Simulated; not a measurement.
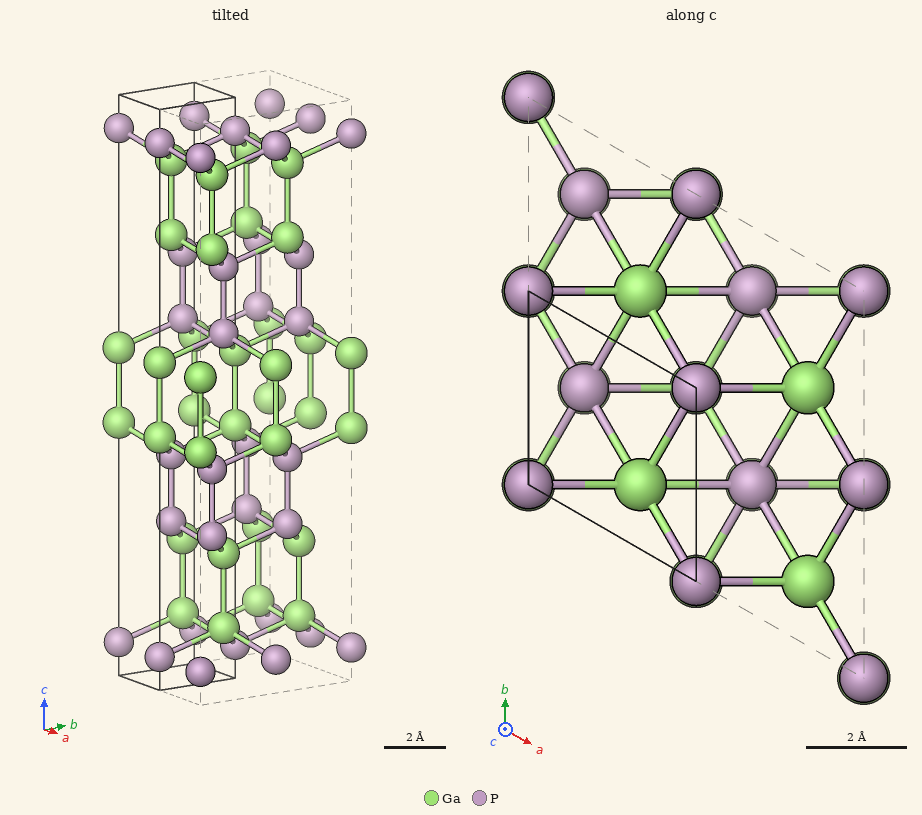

The figure gives a ball-and-stick picture of the atoms, viewed slightly off an axis and along the c axis. Shown are 2×2×1 repeats of the conventional unit cell, one of them outlined in solid lines. Cell: a = 3.881 Å, b = 3.881 Å, c = 19.288 Å, α = 90.00°, β = 90.00°, γ = 120.00°.

Give a description of the structure.

It has the composition GaP. It takes space group R-3m (No. 166) on a rhombohedral (trigonal R) lattice. One cell contains 6 Ga, 6 P, 12 atoms in all. About every Ga there are three P and one Ga in a tetrahedral arrangement (about 2.4 Å to P, 2.5 Å to Ga). The neighbours of P are three Ga and one P in a distorted tetrahedral arrangement (about 2.4 Å to Ga, 2.2 Å to P). The bonds build a three-dimensional framework.

Its origin is a structure listed in the Materials Project. It was relaxed at fixed volume with DFT r2SCAN, scalar-relativistic, plane waves, PAW.

The r2SCAN fixed-volume relaxation behind this (4 atoms in its input) took 90 s (wall time) on one thread (processor not recorded). The program was a development build.
